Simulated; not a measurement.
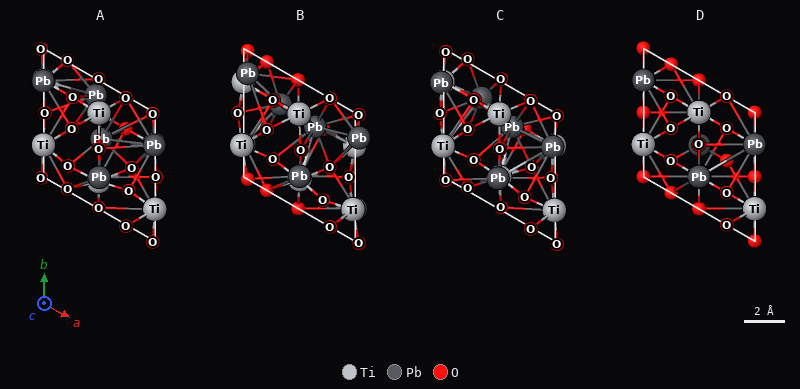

4 geometries from one relaxation of a defect cell of composition Ti$_{4}$Pb$_{5}$O$_{12}$, in shuffled order. The picture is a ball-and-stick view of the cell of the calculation (origin shifted), seen along the c axis.

It is an interstitial Pb in Pm-3m TiPbO3. The run prepares the start of a later molecular dynamics calculation, from a guessed geometry.

Theory: DFT PBEsol, scalar-relativistic, plane waves, PAW. Settings: plane-wave cutoff 420 eV; k-point mesh 2 × 2 × 2; occupations fermi dirac; smearing width 0.02 eV; no spin polarisation; atoms relaxed in a fixed cell; force threshold 0.08 eV/Å; at most 25 steps.

Put them in the order of the run, from the start to the converged end.

Answer. D, A, C, B. They are steps 0, 5, 10, 20, at +43.359 eV per cell of the calculation, +2.752 eV per cell of the calculation, +0.197 eV per cell of the calculation relative to the last. Over 19 accepted moves (20 points after the start) the energy falls by 43.359 eV per cell of the calculation. The largest force component goes from 43 to 0.045 eV/Å. The line search rejected the trial step at point 16 of the run, counted from 0. The largest moves, 1.23 Å, are those of Pb atoms. By element the largest moves are Pb 1.23 Å, O 0.42 Å, Ti 0.18 Å. The cell stays as it was. Some distances before and after: Pb–Ti 4.322 → 3.005 Å, Pb–Pb 3.965 → 2.759 Å, Pb–Ti 1.691 → 2.824 Å, O–Pb 1.728 → 2.767 Å. New near contacts form: Pb–Pb (3.96 → 2.76 Å), Pb–Ti (4.32 → 3.01 Å). Bond angles that change, for instance: Ti–Pb–Pb 178.3° → 109.3°, Pb–Pb–Pb 100.3° → 164.5°, Ti–O–Pb 125.8° → 83.9°. Cost: 7.2 min on 2 threads of AMD EPYC 7571 (shared host), peak memory 0.86 GiB.

Limits of the set-up: the k-point mesh may be coarse for a cell with partly filled bands; the program's low-accuracy preset was used; the periodic images lie only 6.9 Å apart, so the values are limited by the cell's size.
